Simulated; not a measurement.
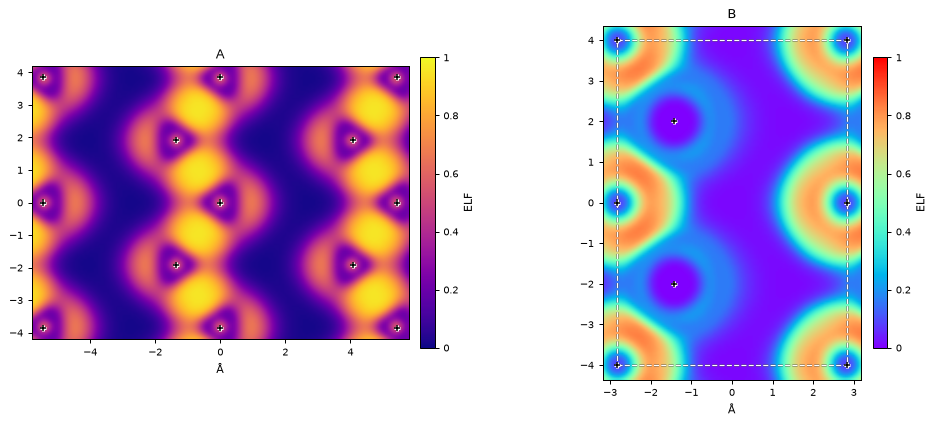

The electron localisation function of 2 systems, each on a plane through atoms (crosses mark nuclei in the plane).

Method: Kohn-Sham DFT of a periodic cell, PBE, built-in PAW.

System 1: Si, the (110) plane of the conventional cell. Space group Fd-3m; a cell that goes back to a database of computed crystals (as listed there, or changed since), not necessarily the ambient phase.

System 2: ZnSe, the (101) plane of the conventional cell. Space group F-43m; computed pressure about 2 GPa in this cell.

```
Se Zn
1.0
     5.66760    0.00000    0.00000
     0.00000    0.00000   -5.66760
     0.00000    5.66760    0.00000
Se Zn
4 4
Direct
  0.75000 0.75000 0.25000
  0.25000 0.75000 0.75000
  0.25000 0.25000 0.25000
  0.75000 0.25000 0.75000
  0.50000 0.50000 0.00000
  0.00000 0.50000 0.50000
  0.00000 0.00000 0.00000
  0.50000 0.00000 0.50000
```

Match each panel to its system.

Panel A is system 1, Si: the plane holds Si. Si–Si (2.36 Å): the ELF peaks at about 0.95 between the atoms, as expected for a covalent bond. Panel B is system 2, ZnSe: the plane holds Se and Zn. Zn–Se (2.45 Å): the ELF is about 0.60 at the midpoint.

Cost: of two timed runs behind this (PBE single point; inputs of 2 atoms), the shorter needed 0.98 s of wall time and the longer 2.3 s, on 2 threads of Intel Xeon at 2.7 GHz. Launch command: `dft run input.yaml --threads 2 --pin off --max-ram 5632MiB --backend cpu --events-out ev --progress --plain --runs-dir out`. The hosts were shared with other jobs. The program was a development build.
